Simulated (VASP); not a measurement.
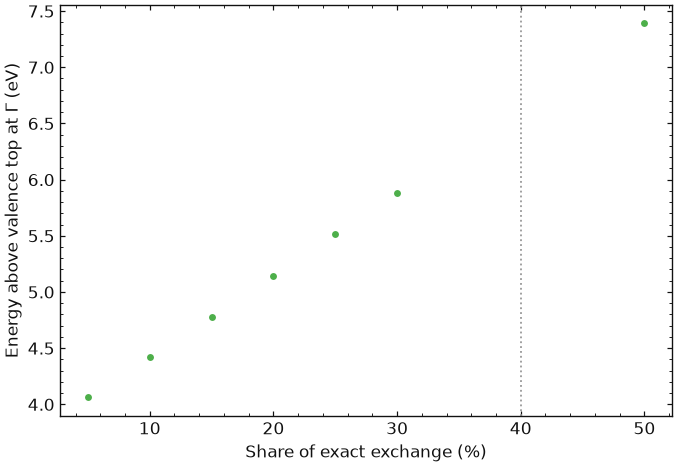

Lowest conduction level at Γ, counted from the valence-band top at Γ. One run is left out (dotted line).

System: rocksalt MgS, space group Fm-3m, 2 atoms in the primitive cell; cubic a = 5.203 Å. The share of exact exchange is varied in an unscreened hybrid of PBE base. Method: VASP PAW PBE potentials, release 64 (S, Mg), no spin polarisation, no spin-orbit coupling, 5×5×5 k mesh, 520 eV cutoff (VASP).

| exact exchange | Γ (eV) |
| --- | --- |
| 5 % | 4.06 |
| 10 % | 4.42 |
| 15 % | 4.78 |
| 20 % | 5.15 |
| 25 % | 5.51 |
| 30 % | 5.88 |
| 50 % | 7.39 |

Fill in the row for 40 %.

A fit through the other points gives 6.63 eV at Γ (a parabola). The run itself gives 6.63 eV, within 0.01 eV of the estimate.

The smallest gap over all k points computed is 3.53, 3.87, 4.22, 4.57, 4.93, 5.28, 6.00 and 6.73 eV in turn; it lies up to 0.66 eV under the lowest value plotted. The PAW data sets were made with another functional. The k mesh is thin for exact exchange. So large a share of exact exchange usually overstates gaps. A mesh with an odd division misses points of the zone boundary, where a smaller gap can lie.

Cost: 8 timed runs behind this (inputs of 2 atoms) took 51 to 69 s of wall time each (median 55 s), on one MPI rank of Intel Xeon Platinum 8488C (Sapphire Rapids). Launch command: `mpirun -np 1 vasp_std > vasp.out`. The hosts were shared, so the times are rough.
